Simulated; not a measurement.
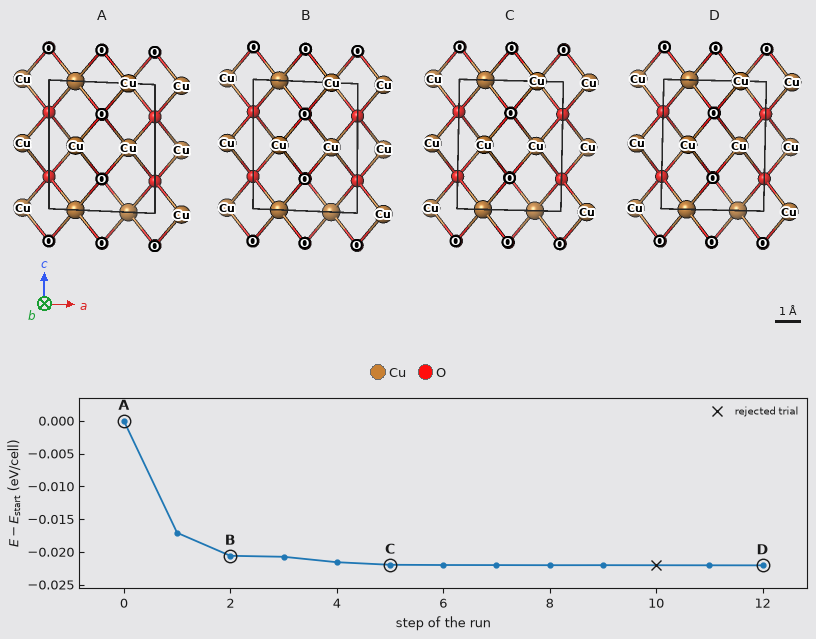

Frames of a relaxation of solid CuO (set up in C2/c), marked on the history of the run. The picture is a ball-and-stick view of the conventional cell (2 times the calculation's cell), seen along the b axis. Lengths and directions refer to the drawn axes.

Computed with DFT r2SCAN+U, scalar-relativistic, plane waves, PAW.

Input
```yaml
crystal:
  lattice:
    - [2.124735, -2.030431, 0.0]
    - [2.124735, 2.030431, 0.0]
    - [-0.225338, 0.0, 5.155799]
  atoms:
    - { symbol: Cu, position: [0.5, 0.0, 0.5], spin: 0.75 }
    - { symbol: Cu, position: [0.0, 0.5, 0.0], spin: 0.75 }
    - { symbol: O, position: [0.513872, 0.486128, 0.25], spin: 0.35 }
    - { symbol: O, position: [0.486128, 0.513872, 0.75], spin: 0.35 }
basis:
  ecutwfc: 500
kpoints:
  mp_grid: { grid: [12, 12, 8] }
hamiltonian:
  xc: r2scan
  hubbard: { sites: [{ species: Cu, l: d, u_eff: 4.0 }] }
scf:
  occupations: { method: gaussian, width: 0.02 }
output:
  forces: true
  stress: true
  eigenvalues: true
  populations: true
magnetization:
  spin_polarized: true
relax:
  adjacent_minimum: "off"
  f_tol: 0.005
  max_steps: 80
  cell: { stress_tol: 0.05 }
```

Launched with:
```bash
dft run input.yaml --threads 1 --pin off --max-ram 2560MiB --backend cpu --events-out ev --progress --plain --runs-dir out
```

> What happens along the run?

The run was cut off at its time limit before the relaxation converged, so the last structure is only a point on the way. The largest moves relative to the cell, 0.055 Å, are those of O3 and O4. O4 goes along −b. Cu stays in place. Cell: a 4.249 → 4.112 Å (−3.2 %), b 4.061 → 4.067 Å (+0.1 %), c 5.161 → 5.186 Å (+0.5 %), β 92.5° → 90.1°. Volume −2.5 %. Near-neighbour distances that change, for instance: Cu1–O3 1.958 → 1.942 Å. Bond angles that change, for instance: Cu1–O4–Cu2 121.3° → 117.0°, Cu1–O4–Cu2 113.5° → 116.8°. The space group (tolerance 0.01 Å) goes from C2/c (No. 15) to Cccm (No. 66). The energy falls by 22.0 meV per cell of the calculation in 11 accepted moves (12 points after the start). The largest force component goes from 0.0048 to 0.00059 eV/Å. The pressure goes from −3.58 to 0.02 GPa. The line search rejected the trial step at point 10 of the run, counted from 0. The run took 38 min on 1 thread of Arm Neoverse V1, on a shared host, peak memory 1.4 GiB. From step 0 to 2: volume −2.8 %, energy −20.6 meV per cell of the calculation. From step 2 to 5: O atoms move most (0.04 Å), volume +0.2 %, energy −1.4 meV per cell of the calculation. From step 5 to 12: energy −0.1 meV per cell of the calculation.

```json
{"step": "0", "E − E(0), meV/atom": "0.00", "largest force component, eV/Å": "0.0048", "pressure, GPa": "-3.58", "volume, Å³/atom": "11.121", "note": ""}
{"step": "1", "E − E(0), meV/atom": "-4.27", "largest force component, eV/Å": "0.0096", "pressure, GPa": "-1.85", "volume, Å³/atom": "10.942", "note": ""}
{"step": "2", "E − E(0), meV/atom": "-5.15", "largest force component, eV/Å": "0.0082", "pressure, GPa": "0.14", "volume, Å³/atom": "10.811", "note": ""}
{"step": "3", "E − E(0), meV/atom": "-5.18", "largest force component, eV/Å": "0.0118", "pressure, GPa": "0.06", "volume, Å³/atom": "10.817", "note": ""}
{"step": "4", "E − E(0), meV/atom": "-5.39", "largest force component, eV/Å": "0.0284", "pressure, GPa": "-0.26", "volume, Å³/atom": "10.849", "note": ""}
{"step": "5", "E − E(0), meV/atom": "-5.49", "largest force component, eV/Å": "0.0004", "pressure, GPa": "0.00", "volume, Å³/atom": "10.836", "note": ""}
{"step": "6", "E − E(0), meV/atom": "-5.50", "largest force component, eV/Å": "0.0013", "pressure, GPa": "-0.01", "volume, Å³/atom": "10.837", "note": ""}
{"step": "7", "E − E(0), meV/atom": "-5.50", "largest force component, eV/Å": "0.0011", "pressure, GPa": "0.02", "volume, Å³/atom": "10.837", "note": ""}
{"step": "8", "E − E(0), meV/atom": "-5.51", "largest force component, eV/Å": "0.0022", "pressure, GPa": "0.04", "volume, Å³/atom": "10.835", "note": ""}
{"step": "9", "E − E(0), meV/atom": "-5.50", "largest force component, eV/Å": "0.0049", "pressure, GPa": "-0.04", "volume, Å³/atom": "10.843", "note": ""}
{"step": "10", "E − E(0), meV/atom": "-5.51", "largest force component, eV/Å": "0.0048", "pressure, GPa": "0.10", "volume, Å³/atom": "10.836", "note": "rejected"}
{"step": "11", "E − E(0), meV/atom": "-5.51", "largest force component, eV/Å": "0.0015", "pressure, GPa": "-0.02", "volume, Å³/atom": "10.842", "note": ""}
{"step": "12", "E − E(0), meV/atom": "-5.51", "largest force component, eV/Å": "0.0006", "pressure, GPa": "0.02", "volume, Å³/atom": "10.840", "note": ""}
```
